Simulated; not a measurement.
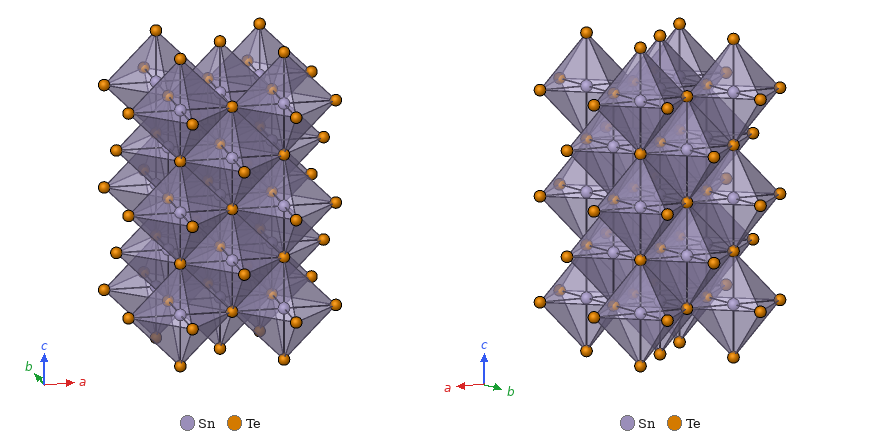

Polyhedra are drawn about Sn (bonds: Sn–Te below 3.6 Å); other atoms are plain spheres. Two views of the same piece.

System SnTe (space group Fm-3m, No. 225); source of the atomic positions: coordinates from a relaxation with DFT, r2SCAN, plane waves, PAW.

**What figure surrounds each Sn atom, and what does it share with the other drawn polyhedra?**

Sn: SnTe6 octahedron, sharing corners with six neighbours and edges with twelve neighbours.

**What is the connectivity of the polyhedra: isolated, groups, chains, layers or framework?**

They form a three-dimensional framework of corner- and edge-sharing octahedra.

The r2SCAN relaxation behind this (2 atoms in its input) needed 11 s of wall time on 2 threads (processor not recorded). The program was a development build.
